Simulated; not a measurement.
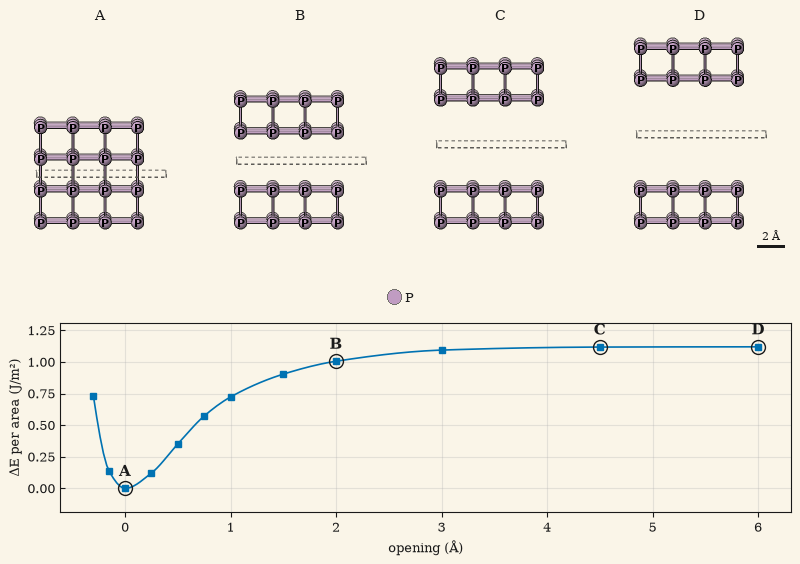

A scan of crystalline P (P2/m): the crystal is pulled apart rigidly along the normal of the (0 0 1) plane of the conventional cell, at a cut between a plane of P below and one of P above, 2.42 Å apart. One cut stands in each cell, which starts 9.6 Å high; nothing is relaxed, and the dashed outline marks the cut. The lettered frames are marked on the plot. The picture is a ball-and-stick view of the layers on both sides of the cut, seen from the side, nearly along the cut plane.

Level of theory: DFT r2SCAN, scalar-relativistic, plane waves, PAW. (plane-wave cutoff 500 eV; k-point mesh 24 × 24 × 6; occupations gaussian; smearing width 0.15 eV; no spin polarisation). Energies (free energies at the smearing named) are counted from the relaxed crystal.

Describe the profile.

Answer. At the widest opening, 6.00 Å, the energy has risen by 1.120 J/m², where the curve has levelled off: this is the ideal work of separation, the sum of the two unrelaxed surface energies of a slab 9.6 Å thick. The steepest rise lies between 0.25 Å and 0.50 Å, with a mean traction of about 9.2 GPa. Pressing the cut together by 0.30 Å costs 0.731 J/m².

Timing: 12 of the runs behind this (r2SCAN single point; inputs of 4 atoms) took 15 to 38 s of wall time each (median 20 s), on 2 threads of AMD EPYC 9R45 (Zen 5). Launch command: `dft run input.yaml --threads 2 --pin off --max-ram 5120MiB --backend cpu --events-out ev --progress --plain --runs-dir out`. The hosts were shared with other jobs. The program was a development build.
